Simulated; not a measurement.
```xyz
5
Lattice="3.9998 0.0000 0.0000 0.0000 3.9998 0.0000 0.0000 0.0000 4.0180" Properties=species:S:1:pos:R:3 pbc="T T T"
Ba    0.0000    0.0000    0.0000
Ti    1.9999    1.9999    1.9688
O     1.9999    1.9999    0.0763
O     1.9999    0.0000    2.0773
O     0.0000    1.9999    2.0773
```

Space group P4mm; not relaxed (largest force 0.3 eV/Å); the calculation finds a residual pressure of about 2 GPa at this fixed cell.

Computed with DFT PBE, scalar-relativistic, plane waves, PAW.

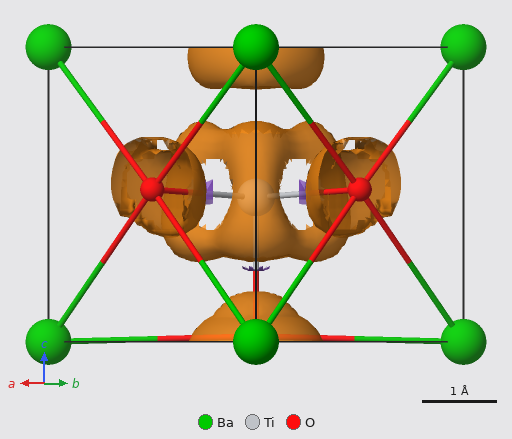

BaTiO3. Where the extra electron sits when 0.2 electron is added to the 5-atom cell of the calculation (uniform compensating background, atoms fixed); the change of density for each carrier, counted positive where the carrier is: orange surfaces at +0.02 and purple ones at −0.02 1/Å³, in the conventional cell seen along [110] (the regions close to the nuclei are left out). Cores are masked to 1.0 Å (Ba), 1.0 Å (Ti) and 0.6 Å (O).

In a PAW calculation such maps are meaningful between the atoms, not at the nuclei.

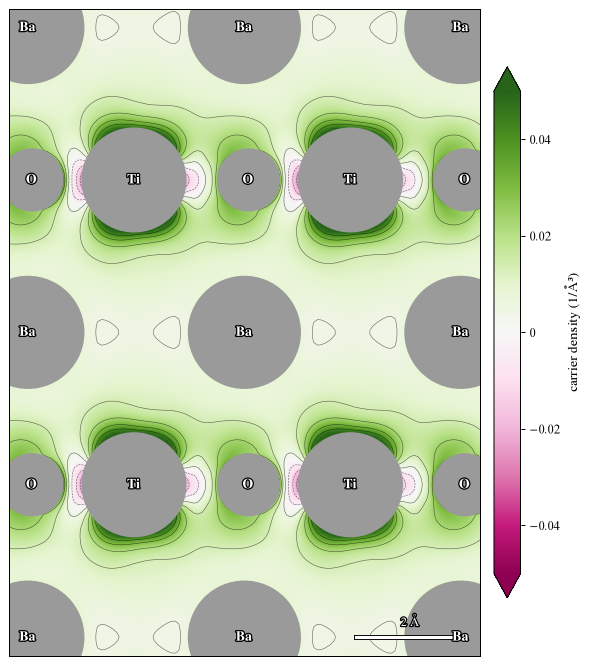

Also shown: a map on the (11̄0) plane of the conventional cell, with grey discs over the atomic cores.

Question: Where does the doped charge go?

Answer: Summed over atomic cells sized by the Bader volumes, the added electron divides as O about 55 %, Ti about 25 % and Ba about 20 %; the most favoured element is Ti, which fills 10 % of the volume.
Over the whole cell, outside the cores, it is densest at the edge of the masked core of Ti.
The counter-flow of charge adds up to under 0.1 e for each carrier.
These are shares of the net change, screening included; the states that take the carrier can be more concentrated.

Run times: 32 s (electron) and 33 s (base cell), on 2 threads of Intel(R) Xeon(R) Platinum 8259CL CPU @ 2.50GHz (Skylake/Cascade Lake), with other jobs on the host.
